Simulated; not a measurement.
## Run report: Fe7Co, single-point calculation (part 2 of 2)

The same run, continued: Fe7Co (Im-3m, 8 atoms in the cell); DFT PBEsol, scalar-relativistic, plane waves, PAW, spin-polarised; cutoff 420 eV, 10×10×10 k-mesh, Gaussian smearing of 0.1 eV, collinear spins. The structure derives from a Materials Project entry. It belongs to a series of runs on one base structure; here: volume × 0.91.

Geometry of the input (Å; fractional positions):
```
-2.7083  2.7083  2.7083
2.7083  -2.7083  2.7083
2.7083  2.7083  -2.7083
Fe -0.0000  0.5000  0.5000
Fe 0.5000  0.5000  0.0000
Fe 0.5000  0.0000  0.5000
Fe -0.0000  0.0000  0.5000
Fe -0.0000  0.5000  0.0000
Fe 0.5000  -0.0000  -0.0000
Fe 0.5000  0.5000  0.5000
Co 0.0000  0.0000  0.0000
```

Output, continued
```
  k-point 0 ↑: bands = ["-74.4890", "-66.4146", "-66.3543", "-66.3543", "-66.3543", "-66.1189", "-66.1189", "-66.0952", "-37.8996", "-37.8996", "-37.8996", "-32.8269", "-32.8269", "-32.8269", "-32.7576", "-32.7576", "-32.7576", "-32.6078", "-32.6078", "-32.6078", "-32.5282", "-32.4726", "-32.4726", "-32.2253", "-32.2253", "-32.2253", "-32.1349", "-32.1349", "-32.1349", "-32.1322", "-32.1322", "-32.1322", "12.0598", "15.6514", "15.7200", "15.7200", "15.7628", "15.7628", "15.7628", "15.7949", "15.7949", "17.4712", "17.4712", "17.4712", "17.5923", "17.5923", "17.5923", "18.8721", "18.8721", "18.8721", "20.0460", "20.0460", "20.5042", "20.5042", "20.5042", "20.5734", "20.5734", "20.6000", "20.7040", "20.7040", "20.7040", "20.7683", "20.7683", "20.8903", "21.7225", "21.7225", "21.7225", "21.7460", "21.7460", "21.7460", "21.9065", "21.9065", "21.9065", "22.1609", "22.1609", "22.1609", "22.3109", "22.3109", "22.3109", "29.6884", "30.0257", "30.0257", "30.0257", "30.0917", "30.0917", "32.1870", "32.1870", "32.1870", "38.4713", "38.4713"]
  k-point 1 ↑: bands = ["-74.4890", "-66.4124", "-66.3549", "-66.3543", "-66.3543", "-66.1192", "-66.1189", "-66.0965", "-37.8995", "-37.8992", "-37.8989", "-32.8205", "-32.8176", "-32.8155", "-32.7524", "-32.7510", "-32.7503", "-32.6105", "-32.6046", "-32.6039", "-32.5303", "-32.4755", "-32.4739", "-32.2314", "-32.2278", "-32.2278", "-32.1487", "-32.1402", "-32.1402", "-32.1388", "-32.1364", "-32.1339", "12.1758", "15.6987", "15.7605", "15.7795", "15.8105", "15.8243", "15.8245", "15.8507", "15.8536", "17.4908", "17.4955", "17.5130", "17.6123", "17.6182", "17.6485", "18.8372", "18.8688", "18.9391", "19.8984", "19.9885", "20.2729", "20.4257", "20.4333", "20.4440", "20.4981", "20.5205", "20.5424", "20.5506", "20.5648", "20.5888", "20.6572", "20.7527", "21.2775", "21.3337", "21.4584", "21.4892", "21.5003", "21.6824", "21.7476", "21.7986", "22.1199", "22.2128", "22.4702", "22.6724", "22.7437", "22.7787", "22.8300", "29.8407", "30.1171", "30.1818", "30.1924", "30.2499", "30.6097", "31.8079", "32.0016", "32.4169", "38.6341", "38.9318"]
  k-point 2 ↑: bands = ["-74.4890", "-66.4063", "-66.3567", "-66.3544", "-66.3544", "-66.1199", "-66.1190", "-66.1002", "-37.8994", "-37.8983", "-37.8970", "-32.8032", "-32.7914", "-32.7867", "-32.7383", "-32.7300", "-32.7298", "-32.6169", "-32.5956", "-32.5911", "-32.5363", "-32.4849", "-32.4790", "-32.2504", "-32.2382", "-32.2336", "-32.1876", "-32.1600", "-32.1567", "-32.1551", "-32.1429", "-32.1345", "12.5171", "15.7196", "15.9185", "15.9545", "15.9712", "16.0040", "16.0061", "16.0235", "16.0291", "17.5418", "17.5609", "17.5884", "17.6621", "17.6934", "17.8551", "18.7371", "18.8484", "19.1353", "19.2312", "19.6761", "19.7850", "19.7926", "19.8485", "20.1382", "20.2554", "20.2883", "20.3688", "20.4357", "20.5015", "20.5279", "20.5745", "20.6715", "20.7203", "21.0942", "21.0995", "21.1974", "21.2954", "21.3083", "21.4378", "21.8081", "21.8351", "22.1985", "23.2970", "23.3942", "23.3997", "23.4328", "23.5743", "29.9910", "30.5149", "30.6611", "30.6992", "30.7311", "30.8881", "31.5678", "32.0817", "33.0618", "38.9825", "39.0575"]
  k-point 46 ↓: bands = ["-72.4204", "-63.7841", "-63.7841", "-63.7841", "-63.7727", "-63.7727", "-63.7615", "-63.7558", "-35.8796", "-35.8796", "-35.8796", "-30.1301", "-30.1301", "-30.1004", "-30.1004", "-30.1004", "-30.0930", "-30.0930", "-30.0930", "-30.0881", "-30.0176", "-30.0176", "-30.0176", "-29.9941", "-29.9941", "-29.9941", "-29.9763", "-29.9763", "-29.9763", "-29.9623", "-29.9623", "-29.9623", "16.6644", "16.8696", "16.8696", "16.8696", "16.9075", "16.9075", "18.9541", "18.9541", "18.9541", "19.0911", "19.0911", "19.0911", "19.8330", "19.8330", "20.1118", "20.1118", "20.1118", "20.1345", "20.7360", "20.7360", "20.7360", "21.2195", "21.2195", "21.2195", "21.2282", "21.2282", "21.2282", "21.2437", "21.2437", "21.2437", "22.1532", "22.1532", "22.1532", "22.3318", "22.3318", "22.4197", "23.1006", "23.1006", "23.4657", "23.4657", "24.0621", "24.0621", "24.2114", "24.2701", "24.2701", "24.2701", "31.9353", "31.9353", "31.9353", "32.0201", "32.0201", "32.0201", "34.2448", "34.6638", "40.6626", "40.6626", "40.6626", "40.7057"]
--- Löwdin populations: 8 sites ---
  site symbol       q [e]    m [muB]
     0     Fe     15.8217     2.0379
     1     Fe     15.8217     2.0379
     2     Fe     15.8217     2.0379
     3     Fe     15.7855     2.2348
     4     Fe     15.7855     2.2348
     5     Fe     15.7855     2.2348
     6     Fe     15.7855     2.2348
     7     Co     16.6866     1.6583
  spilling = 0.013227 (of n_electrons = 129.000000)
```

File populations.tsv
```
# site	symbol	l	j	q_up	q_dn
# orbitals = lowdin
# n_electrons = 129.000000
# spilling = 0.013227
0	Fe	0_3S	-	0.990254	0.990453
0	Fe	0_4S	-	0.435591	0.462913
0	Fe	1_3P	-	2.997813	2.996975
0	Fe	2_3D	-	4.506127	2.441594
1	Fe	0_3S	-	0.990254	0.990453
1	Fe	0_4S	-	0.435591	0.462913
1	Fe	1_3P	-	2.997813	2.996975
1	Fe	2_3D	-	4.506127	2.441594
2	Fe	0_3S	-	0.990254	0.990453
2	Fe	0_4S	-	0.435591	0.462913
2	Fe	1_3P	-	2.997813	2.996975
2	Fe	2_3D	-	4.506127	2.441594
3	Fe	0_3S	-	0.990373	0.990728
3	Fe	0_4S	-	0.435939	0.465133
3	Fe	1_3P	-	2.997900	2.997334
3	Fe	2_3D	-	4.585916	2.322168
4	Fe	0_3S	-	0.990373	0.990728
4	Fe	0_4S	-	0.435939	0.465133
4	Fe	1_3P	-	2.997900	2.997334
4	Fe	2_3D	-	4.585916	2.322168
5	Fe	0_3S	-	0.990373	0.990728
5	Fe	0_4S	-	0.435939	0.465133
5	Fe	1_3P	-	2.997900	2.997334
5	Fe	2_3D	-	4.585916	2.322168
6	Fe	0_3S	-	0.990373	0.990728
6	Fe	0_4S	-	0.435939	0.465133
6	Fe	1_3P	-	2.997900	2.997334
6	Fe	2_3D	-	4.585916	2.322168
7	Co	0_3S	-	0.991012	0.991134
7	Co	0_4S	-	0.433155	0.472965
7	Co	1_3P	-	2.998432	2.997779
7	Co	2_3D	-	4.749809	3.052267
```

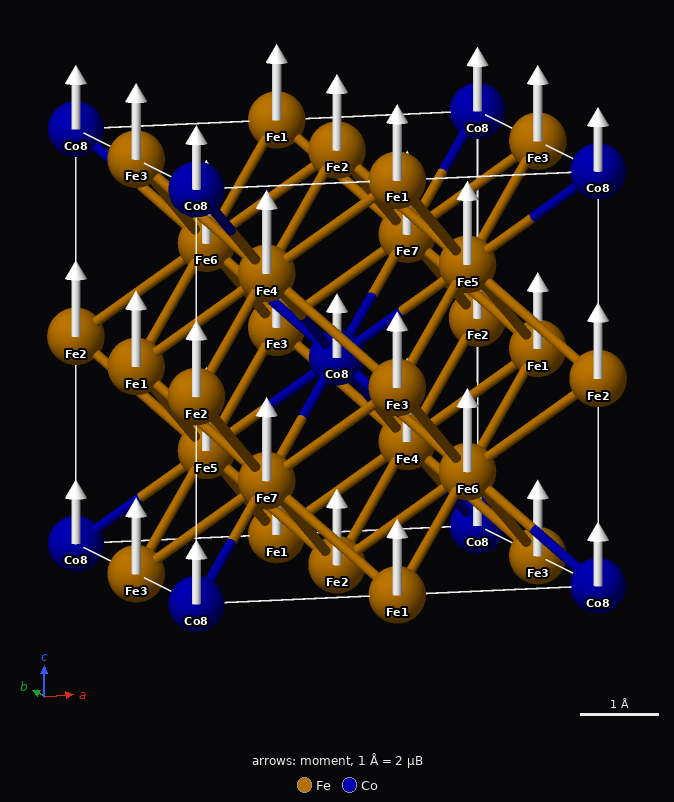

Magnetic moments of the sites as white arrows (ball-and-stick view of the cell 2 times as large as that of the calculation, set on its symmetry axes, seen slightly off an axis; atoms are numbered from 1 in the order of the input); small moments hardly show. The run is collinear, so the axis drawn is arbitrary. Site moments: Fe4, Fe5, Fe6, Fe7 (2.19 μB); Fe1, Fe2, Fe3 (1.99 μB); Co8 (1.68 μB). They are counted near the atoms and needn't add up to the moment of the cell.

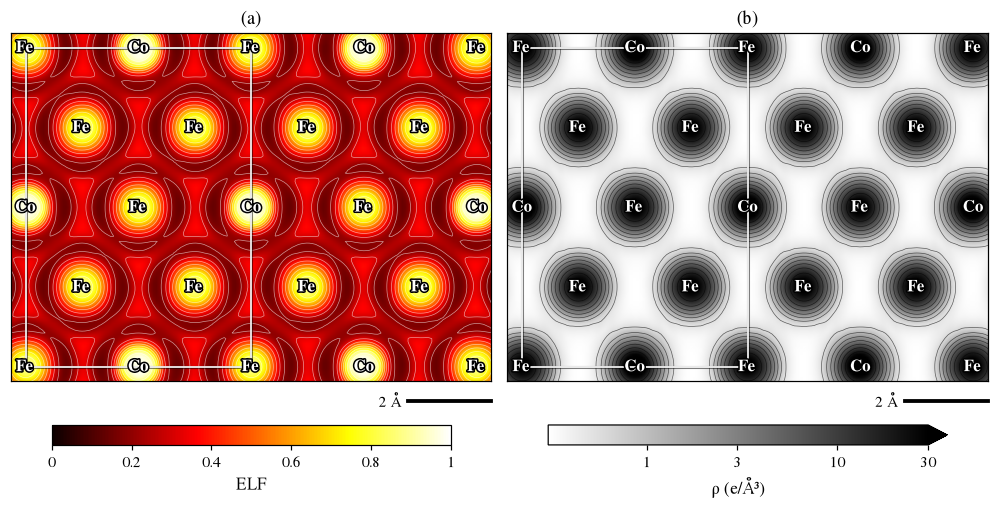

(a) electron localisation function; (b) valence pseudo-density on the (011) plane of the conventional cell. The section cuts through Fe and Co sites. Fe–Fe (2.35 Å): ρ at the midpoint is about 0.44 e/Å³; the ELF is about 0.25 at the midpoint (no shared electron pair). Fe–Co (2.35 Å): ρ at the midpoint is about 0.42 e/Å³; the ELF is about 0.25 at the midpoint; no shared electron pair. Away from the nuclei the density in this plane falls to 0.31 e/Å³ at its lowest. The strong features right at Fe and Co lie inside the PAW spheres (semicore, d or f shells) and say nothing about bonding. The plotted fields are those of the smooth pseudo-waves, so they aren't physical inside the PAW spheres.

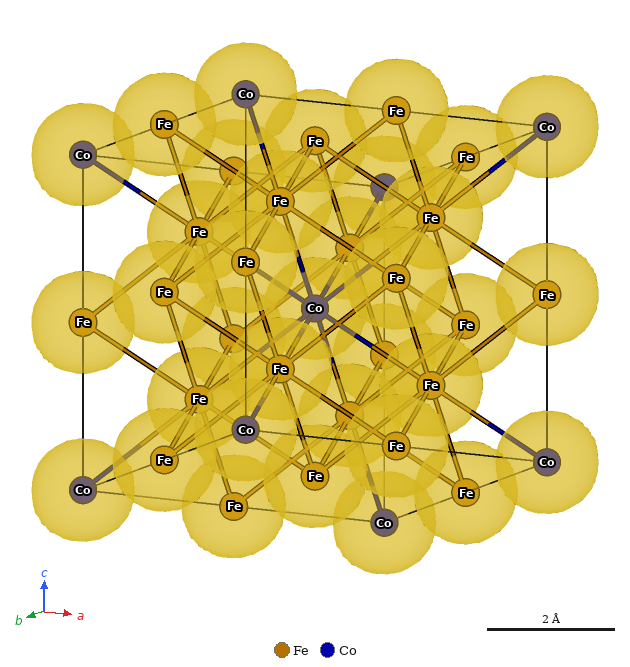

Isosurface of the valence pseudo-density at 1 e/Å³ (yellow), seen at an oblique angle. Sticks mark near contacts. The outline is the cell set on symmetry axes. At this value the density breaks into separate islands; it holds about 80 % of the electrons treated as valence (semicore included). It is pinched off along the Fe–Fe (2.35 Å) and Fe–Co (2.35 Å) contacts. On the grid the lowest density along these lines, outside the cores, is 0.44 e/Å³ (Fe–Fe, 2.35 Å) and 0.42 e/Å³ (Fe–Co, 2.35 Å).

The PBEsol single point behind this (8 atoms in its input) took 58 s of wall time on 2 threads of Arm Neoverse V1, with a peak memory of 0.81 GiB. Launch command: `dft run input.yaml --threads 2 --pin off --max-ram 5120MiB --backend cpu --events-out ev --progress --plain --runs-dir out`. The host was shared with other jobs. The program was a development build.
